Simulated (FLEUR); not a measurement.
# K (Im-3m) in FLEUR: a series of runs

Runs on K. Level: PBEsol. Tasks: single point.

Program: FLEUR MaX-R8.1 (later development tree). These are calculated values, not measurements. Logs are shortened: lines on timing, memory, paths and dates and some standing lists are left out, and cuts for length are marked.

### 1 The crystal as given

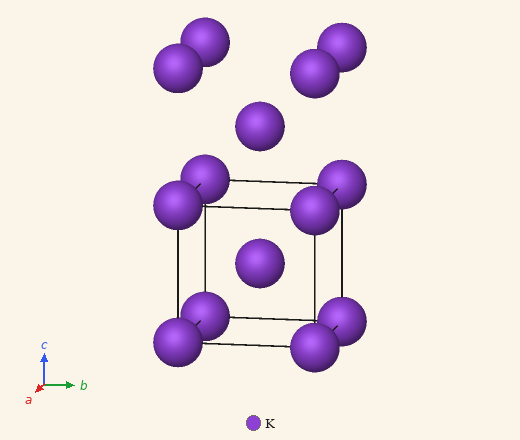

The structure, seen slightly off an axis (potassium purple).

### 2 Single point, PBEsol

inp.xml

```xml
<?xml version="1.0" encoding="UTF-8" standalone="no"?>
<fleurInput fleurInputVersion="0.39">
   <comment>
      K                                                                                                   
   </comment>
   <calculationSetup>
      <cutoffs Kmax="4.1" Gmax="12.7" GmaxXC="12.7" numbands="0"/>
      <scfLoop itmax="60" minDistance="0.00001" maxIterBroyd="15" imix="Anderson" alpha="0.05" precondParam="0.0" spinf="2.0" sdNocoIR="T"/>
      <coreElectrons ctail="T" frcor="F" kcrel="0" coretail_lmax="0"/>
      <xcFunctional name="PBEs" relativisticCorrections="F"/>
      <magnetism jspins="1"/>
      <soc l_soc="F" theta="0.0" phi="0.0" spav="F"/>
      <expertModes spex="0" secvar="F"/>
      <geometryOptimization l_f="T" forcealpha="1.0" forcemix="BFGS" epsdisp="0.0005" epsforce="0.0002"/>
      <ldaU l_linMix="F" mixParam="0.05" spinf="1.0"/>
   </calculationSetup>
   <cell>
      <bzIntegration valenceElectrons="9.0" mode="hist" fermiSmearingEnergy="0.00183747">
         <kPointListSelection listName="default-1"/>
         <!-- k-points included here -->
         <xi:include xmlns:xi="http://www.w3.org/2001/XInclude" href="kpts.xml"> </xi:include>
      </bzIntegration>
      <!-- symmetry operations included here -->
      <xi:include xmlns:xi="http://www.w3.org/2001/XInclude" href="sym.xml"> </xi:include>
      <bulkLattice scale="1.0">
         <bravaisMatrix>
            <row-1>   -5.0976468016452152     5.0976468016452152     5.0976468016452152</row-1>
            <row-2>    5.0976468016452152    -5.0976468016452152     5.0976468016452152</row-2>
            <row-3>    5.0976468016452152     5.0976468016452152    -5.0976468016452152</row-3>
         </bravaisMatrix>
      </bulkLattice>
   </cell>
   <atomSpecies>
      <species name="Potassium (K)" element="K" atomicNumber="19">
         <mtSphere radius="2.66" gridPoints="879" logIncrement="0.014"/>
         <atomicCutoffs lmax="10" lnonsphr="10"/>
         <electronConfig flipSpins="F">
            <coreConfig>(1s1/2) (2s1/2) (2p1/2) (2p3/2)</coreConfig>
            <valenceConfig>(3s1/2) (3p1/2) (3p3/2) (4s1/2)</valenceConfig>
            <stateOccupation state="(4s1/2)" spinUp="0.500000" spinDown="0.500000"/>
         </electronConfig>
         <energyParameters s="4" p="3" d="3" f="4"/>
         <lo type="SCLO" l="0" n="3" eDeriv="0"/>
         <lo type="HELO" l="1" n="4" eDeriv="0"/>
         <lo type="HELO" l="1" n="4" eDeriv="1"/>
         <lo type="SCLO" l="2" n="3" eDeriv="2"/>
         <lo type="SCLO" l="3" n="4" eDeriv="2"/>
      </species>
   </atomSpecies>
   <atomGroups>
      <atomGroup species="Potassium (K)">
         <relPos label="                   1">.0000000000 .0000000000 .0000000000</relPos>
         <force calculate="T" relaxXYZ="TTT"/>
      </atomGroup>
   </atomGroups>
   <output dos="F" band="F" slice="F">
      <checks vchk="F" cdinf="F"/>
      <bandDOS minEnergy="-.5*Htr" maxEnergy="0.5*Htr" sigma="0.015" storeEVData="T"/>
      <vacuumDOS vacdos="F" integ="F" star="F" nstars="0" locx1="0.0" locy1="0.0" locx2="0.0" locy2="0.0" nstm="0" tworkf="0.0"/>
      <unfoldingBand unfoldBand="F" supercellX="1" supercellY="1" supercellZ="1"/>
      <plotting iplot="0" polar="F">
         <plot TwoD="T" vec1="  1.0  0.0  0.0" vec2="  0.0  1.0  0.0" vec3="  0.0  0.0  1.0" zero="  0.0  0.0  0.0" file="plot"/>
      </plotting>
      <chargeDensitySlicing numkpt="0" minEigenval="0.0" maxEigenval="0.0" nnne="0" pallst="F"/>
      <specialOutput eonly="F"/>
      <moessbauerParams electricFieldGradient="T" isomerShift="T" coreHyperfine="T" valenceHyperfine="T"/>
      <magneticCircularDichroism mcd="F" energyLo="-10.0" energyUp="0.0"/>
   </output>
  <!-- We include the file relax.xml here to enable relaxations (see documentation) -->
  <xi:include xmlns:xi="http://www.w3.org/2001/XInclude" href="relax.xml"> <xi:fallback/> </xi:include>
</fleurInput>
```

crystal.txt

```
K
&input cartesian=F /
-2.6975585167  2.6975585167  2.6975585167
2.6975585167  -2.6975585167  2.6975585167
2.6975585167  2.6975585167  -2.6975585167
1.8897261246
1.0 1.0 1.0

1
19 0.0000000000  0.0000000000  0.0000000000

&kpt div1=7 div2=7 div3=7 gamma=T /
```

Potentials or basis: all-electron, FLAPW.

On the command line:

```
$ inpgen -f crystal.txt -profile fastHighL
$ # inp.xml edited to the form shown
$ fleur_MPI
```

Standard output:

```text
Welcome to FLEUR        (www.flapw.de)
      MaX-Release 8.1          (www.max-centre.eu)

 ========== k-point set info ==========
 Selected k-point list: default-1
 k-point list type: mesh
 7 x 7 x 7
 Number of k points: 20

 ------------Calculation Setup---------------------------
 Number of MPI-tasks      :            1
 Number of PE/node        :            1
 Number of OMP-threads    :            1
 Most efficient MPI parallelization for:
           1           2           4           5          10          20
 Additional eigenvalue parallelization possible
 Number of basis functions:          666
 Approximate size of matrices (H+S) per k-point:         0.007 GB
 --------------------------------------------------------
 Iteration:     1   Distance:       0.72996797 me/bohr^3
 Iteration:     2   Distance:       0.68869629 me/bohr^3
 Iteration:     3   Distance:       0.24527819 me/bohr^3
 Iteration:     4   Distance:       0.10423262 me/bohr^3
 Iteration:     5   Distance:       0.02906890 me/bohr^3
 Iteration:     6   Distance:       0.00664420 me/bohr^3
 Iteration:     7   Distance:       0.00432176 me/bohr^3
 Iteration:     8   Distance:       0.00028194 me/bohr^3
 Iteration:     9   Distance:       0.00057293 me/bohr^3
 Iteration:    10   Distance:       0.00003179 me/bohr^3
 Iteration:    11   Distance:       0.00000314 me/bohr^3

 ********************************************************************
 Run finished successfully
 Stop message:
   Structural relaxation: Done
 ********************************************************************
```

out.xml (last iteration):

```text
<iteration numberForCurrentRun="   12" overallNumber="   12">
         <energyParameters units="Htr">
            <atomicEP atomType="1" spin="1" branch="4s" branchLowest="-1.10" branchHighest="1.94" value="0.0777642815"/>
            <atomicEP atomType="1" spin="1" branch="3p" branchLowest="-10.14" branchHighest="-0.44" value="-0.5424393846"/>
            <atomicEP atomType="1" spin="1" branch="3d" branchLowest="-9.99" branchHighest="0.57" value="0.1913230411"/>
            <atomicEP atomType="1" spin="1" branch="4f" branchLowest="-9.99" branchHighest="2.36" value="0.4257037155"/>
            <loAtomicEP atomType="1" spin="1" branch="3s" branchLowest="-12.82" branchHighest="-1.10" value="-1.1494446111"/>
            <heloAtomicEP atomType="1" spin="1" branch="4p" branchLowest="1.50" branchHighest="1.50" value="1.4960605575"/>
            <heloAtomicEP atomType="1" spin="1" branch="4p" branchLowest="1.50" branchHighest="1.50" value="1.4960605575"/>
            <loAtomicEP atomType="1" spin="1" branch="3d" branchLowest="-9.99" branchHighest="0.57" value="0.1912553027"/>
            <loAtomicEP atomType="1" spin="1" branch="4f" branchLowest="-9.99" branchHighest="2.36" value="0.4257062532"/>
         </energyParameters>
         <eigenvalues>
            <eigenvaluesAt spin="1" ikpt="1" k_x="0.00000000" k_y="0.00000000" k_z="0.00000000">
                      -1.1490789402       -0.5432565032       -0.5432565032       -0.5432565032       -0.0475823808
                       0.1834624096        0.1834624096        0.1834624096
            </eigenvaluesAt>
            <eigenvaluesAt spin="1" ikpt="2" k_x="0.00000000" k_y="0.00000000" k_z="0.14285714">
                      -1.1490579315       -0.5436350007       -0.5433848376       -0.5432552358       -0.0387923557
                       0.1670388619        0.1730385023        0.1901512434
            </eigenvaluesAt>
            <eigenvaluesAt spin="1" ikpt="3" k_x="0.00000000" k_y="0.00000000" k_z="0.28571429">
                      -1.1490107184       -0.5444773419       -0.5436726677       -0.5432525345       -0.0134567531
                       0.1222896634        0.1557225010        0.2093203344
            </eigenvaluesAt>
            <eigenvaluesAt spin="1" ikpt="4" k_x="0.00000000" k_y="0.00000000" k_z="0.42857143">
                      -1.1489728469       -0.5451448843       -0.5439028452       -0.5432504973        0.0252317380
                       0.0731046445        0.1450490520        0.2038374742
            </eigenvaluesAt>
         </eigenvalues>
         <bandgap value="0.1948776195" units="eV"/>
         <sumValenceSingleParticleEnergies value="-5.5630340716" units="Htr"/>
         <FermiEnergy value="0.0280230466" units="Htr"/>
         <valenceDensity>
            <mtCharges spin="1">
               <mtCharge atomType="1" total="7.8004893" s="2.0352500" p="5.7590756" d="0.0061422" f="0.0000209"/>
            </mtCharges>
            <spinDependentCharge spin="1" total="9.0000000" interstitial="1.1995107" mtSpheres="7.8004893"/>
            <totalCharge value="9.0000000000"/>
         </valenceDensity>
         <coreStates atomType="     1" atomicNumber=" 19" spin="1" kinEnergy="    570.3399127955" eigValSum="   -344.6371431193" lostElectrons=" 0.000000">
            <state n="1" l="0" j="0.5" energy="-129.0914574887" weight="1.0000000000"/>
            <state n="2" l="0" j="0.5" energy="-12.8177228396" weight="1.0000000000"/>
            <state n="2" l="1" j="0.5" energy="-10.2071813426" weight="1.0000000000"/>
            <state n="2" l="1" j="1.5" energy="-10.1011049444" weight="2.0000000000"/>
         </coreStates>
         <allElectronCharges>
            <spinDependentCharge spin="1" total="19.0000000" interstitial="1.1995107" mtSpheres="17.8004893"/>
            <totalCharge value="18.9999999986"/>
         </allElectronCharges>
         <moessbauerParams unitsHFF="kG" unitsIS="e/bohr^3" unitsEFG="Htr/bohr^2">
            <coreIsomerShift atomType="1" isTotal="5141.62752">
               <shell n="1" l="0" isomerShift="4747.85069"/>
               <shell n="2" l="0" isomerShift="392.74373"/>
               <shell n="2" l="1" isomerShift="1.03310"/>
            </coreIsomerShift>
            <isomerShift atomType="1" nucleusRadius="0.0000802" averageDensity="5189.56446"/>
            <electricFieldGradient atomType="1" VXX="0.00000" VYY="0.00000" VZZ="0.00000" asymParam="0.00000">
            </electricFieldGradient>
         </moessbauerParams>
         <totalEnergy                                    value="     -601.3278544892" units="Htr">
            <sumOfEigenvalues                            value="     -350.2001771909">
               <coreElectrons value="-344.6371431193"/>
               <valenceElectrons value="-5.5630340716"/>
            </sumOfEigenvalues>
            <densityCoulombPotentialIntegral value="-912.9805788825"/>
            <densityEffectivePotentialIntegral value="-955.5509371844"/>
            <chargeDenXCDenIntegral value="-32.5809729268"/>
            <FockExchangeEnergyValence value="0.0000000000"/>
            <FockExchangeEnergyCore value="0.0000000000"/>
            <atomTypeDependentContributions atomType="1">
               <electronNucleiInteractionDifferentMTs value="713.5254865749"/>
               <MadelungTerm value="-4.0818655398"/>
            </atomTypeDependentContributions>
            <tkbTimesEntropy value="0.0002630116"/>
            <freeEnergy value="-601.3281175008"/>
            <extrapolationTo0K value="-601.3279859950"/>
         </totalEnergy>
         <totalForcesOnRepresentativeAtoms units="Htr/bohr">
            <forceTotal atomType="1" x="0.000000" y="0.000000" z="0.000000" F_x="0.00000000" F_y="0.00000000" F_z="0.00000000"/>
         </totalForcesOnRepresentativeAtoms>
      </iteration>
```

Wall time 34 s (1 thread of Intel Xeon at 2.70GHz, shared host); peak memory 0.08 GiB.

Results:

```yaml
Free_energy: -16362.9717 eV
Band_gap_on_the_k_mesh: none (metal or under the smearing width)
Valence_electrons_inside_the_program's_atomic_spheres: K 7.80 (radii K 2.66 bohr)
```

Core levels (eV from the Fermi level):
| atom | levels |
| --- | --- |
| 1 K | 1s1/2 -3513.5, 2s1/2 -349.6, 2p1/2 -278.5, 2p3/2 -275.6 |

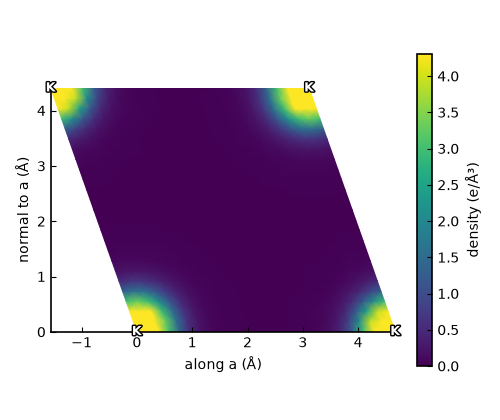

Electron density as the program wrote it (all-electron density) in the ac plane at y = 0.000 (fractional), which holds K.

### 3 Single point, PBEsol (cell strained at random at fixed volume)

Changes to inp.xml since step 2:

```diff
@@ -26,5 +26,5 @@
          <bravaisMatrix>
-            <row-1>   -5.0976468016452152     5.0976468016452152     5.0976468016452152</row-1>
-            <row-2>    5.0976468016452152    -5.0976468016452152     5.0976468016452152</row-2>
-            <row-3>    5.0976468016452152     5.0976468016452152    -5.0976468016452152</row-3>
+            <row-1>   -4.9682770644597349     5.0410560866964547     4.9134258739670953</row-1>
+            <row-2>    5.1375738485104003    -5.1863231133467060     5.2279915743941361</row-2>
+            <row-3>    5.0268188900737183     5.2448649389606894    -5.0586947903434716</row-3>
          </bravaisMatrix>
```

crystal.txt

```
K
&input cartesian=F /
-2.6290990000  2.6676120000  2.6000730000
2.7186870000  -2.7444840000  2.7665340000
2.6600780000  2.7754630000  -2.6769460000
1.8897261246
1.0 1.0 1.0

1
19 -0.0036850000  -0.0083200000  0.0072110000

&kpt div1=7 div2=7 div3=7 gamma=T /
```

Potentials or basis: all-electron, FLAPW.

On the command line:

```
$ inpgen -f crystal.txt -profile fastHighL
$ # inp.xml edited to the form shown
$ fleur_MPI
```

Wall time 4.6 min (1 thread of Intel Xeon at 2.70GHz, shared host); peak memory 0.11 GiB.

The run converged. Its results:

- Free energy: -16362.9703 eV
- Band gap on the k mesh: none (metal or under the smearing width)
- Valence electrons inside the program's atomic spheres: K 7.80 (radii K 2.66 bohr)

Levels at points of the mesh, in eV from the Fermi level:
| k point | band 1 | band 2 | band 3 | band 4 | band 5 | band 6 | band 7 | band 8 |
| --- | --- | --- | --- | --- | --- | --- | --- | --- |
| (0.00, 0.00, 0.00) | -32.04 | -15.55 | -15.55 | -15.55 | -2.06 | 4.11 | 4.24 | 4.29 |

Core levels (eV from the Fermi level):
| atom | levels |
| --- | --- |
| 1 K | 1s1/2 -3513.5, 2s1/2 -349.6, 2p1/2 -278.5, 2p3/2 -275.6 |
